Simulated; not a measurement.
Convergence test: the k-point mesh is varied and all else is held.
NaTiS2 (R-3m, 4 atoms in the cell); DFT, PBE, all-electron LAPW, scalar-relativistic; cutoff 270.5 eV, Fermi–Dirac smearing of 0.08 eV.
ΔE is the free energy less its value at the densest setting, 15×15×15.
Dashed lines or grey bands mark the tolerance: 1 meV/atom.
The atoms sit off their equilibrium sites.
Values: 3×3×3, 6×6×6, 8×8×8 and 15×15×15.

Q: How do the results converge (to 1 meV/atom and 0.1 GPa)?

A: The free energy is within 1 meV/atom of the densest setting's value from 8×8×8 on. It is off by +2 meV/atom at 3×3×3 and −2.3 meV/atom at 6×6×6. The pressure is within 0.1 GPa of the densest setting's value from 6×6×6 on. It is 12.18 GPa at 3×3×3 and 11.90 GPa at 15×15×15. The energy doesn't approach its limit from one side: k-point sampling isn't variational.

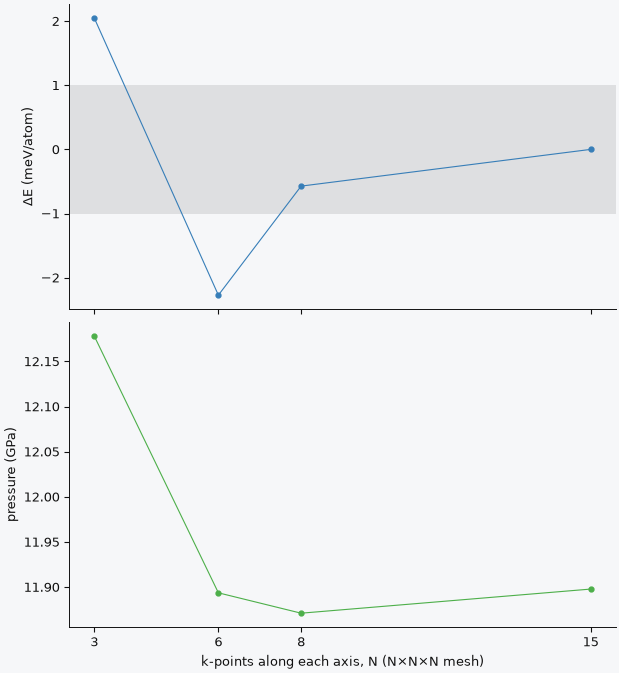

Time and hardware: 4 timed runs behind this (inputs of 4 atoms) took 6.5 s to 3.1 min of wall time each, on one thread of Intel Xeon at 2.7 GHz. The hosts were shared with other jobs. The program was a development build.
